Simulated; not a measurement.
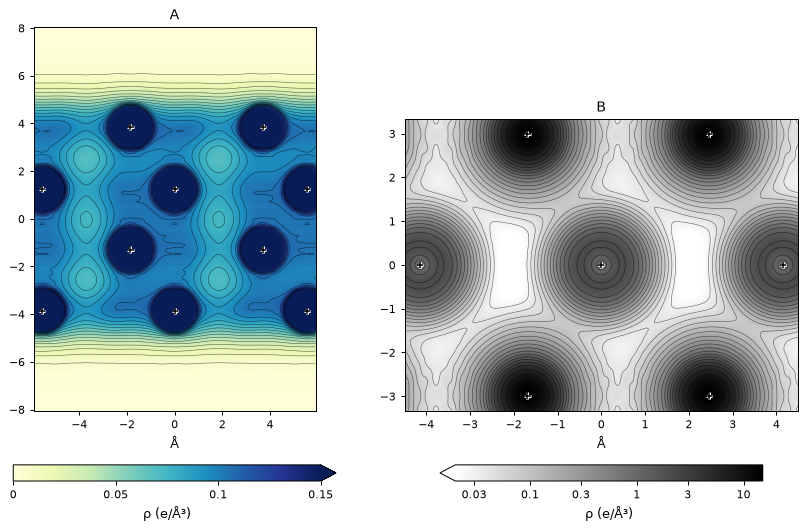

The valence charge density (pseudo) of 2 systems, each on a plane through atoms (crosses mark nuclei in the plane).

Level of theory: DFT PBE, scalar-relativistic, plane waves, PAW.

System 1: Mg (slab), the (110) plane of the calculation cell, a cut from vacuum to vacuum. 

```
Mg
1.0
     3.21007    0.00000    0.00000
    -1.60503    2.78000    0.00000
     0.00000    0.00000   21.70687
Mg
4
Direct
  0.66667 0.33333 0.32248
  0.33333 0.66667 0.44083
  0.66667 0.33333 0.55752
  0.33333 0.66667 0.67789
```

System 2: RbAu, the (11̄0) plane of the conventional cell. Space group Pmm2; changed on purpose from its base cell (mode 4 frozen in at -0.271 Å, strain +e along z and -e/2 along x and y +0.0233); not relaxed (largest force 0.3 eV/Å).

**Which map belongs to which system?**

Panel A is system 1, Mg: the plane holds Mg. Mg–Mg (3.14 Å): ρ at the midpoint is about 0.1 e/Å³. Panel B is system 2, RbAu: the plane holds Rb and Au. Rb–Au (3.43 Å): ρ at the midpoint is about 0.09 e/Å³.

Wall-clock times: PBE relaxation (4 atoms), 3 s on 4 threads of Arm Neoverse V2; PBE single point (2 atoms), 23 s on one thread of Arm Neoverse V1. This isn't a like-for-like benchmark. The hosts were shared with other jobs. The program was a development build.
